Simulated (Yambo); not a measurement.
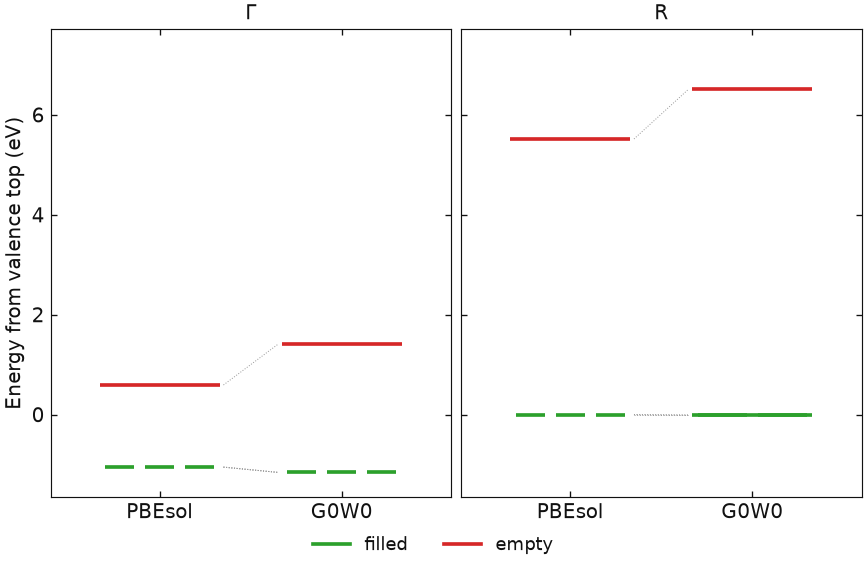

Levels at Γ and R in PBEsol and in G0W0, each set counted from its own valence top. Only the states that were corrected are drawn, so degenerate partners can be missing.

System: WO₃, space group Pm-3m, 4 atoms in the cell; cubic a = 3.806 Å. Starting point: PBEsol, PseudoDojo 0.4.1 SR PBEsol standard, no spin polarisation, no spin-orbit coupling, 4×4×4 k mesh, 1143 eV cutoff, fixed occupations (Yambo 5.3.0). Many-body step: G0W0 with frequency dependence of W plasmon pole, bands in the response 136, bands in the self-energy 136, cutoff of the response matrix 12 Ry and cutoff of exchange and Vxc 84 Ry.

> By how much does the gap open?

Over the k points that were corrected, the smallest gap goes from 0.59 eV in PBEsol (R to Γ) to 1.41 eV in G0W0 (R to Γ), a change of +0.82 eV (+138 %).

> What are the quasiparticle weights at the band edges?

The quasiparticle weight (renormalisation factor) lies between 0.71 and 0.80 for the top filled and first empty levels.

> Is the correction a rigid shift of the empty levels?

Counted from the valence top, the lowest empty level moves by +0.82 eV at Γ and +0.99 eV at R: a spread of 0.17 eV on a mean of 0.91 eV, so one scissor shift describes this level only roughly. Only one empty level a point was corrected, so a higher one could drop under them. The top filled level also moves against the valence top, by −0.10 eV at Γ.

```
k point  PBEsol direct gap (eV)  G0W0 direct gap (eV)
      Γ                    1.64                  2.57
      R                    5.52                  6.51
```

Spin-orbit coupling is left out, which matters for W. The k mesh is thin for GW. The usual form of WO3 is monoclinic. Bands, cutoffs and mesh are finite, so these values aren't at the basis limit.

Time and hardware: the Yambo run behind this (4 atoms in its input) took 12 min of wall time on one thread of Intel Xeon Platinum 8259CL (Skylake/Cascade Lake). The host was shared with other jobs, which can slow a run. The ground-state run before it isn't counted.
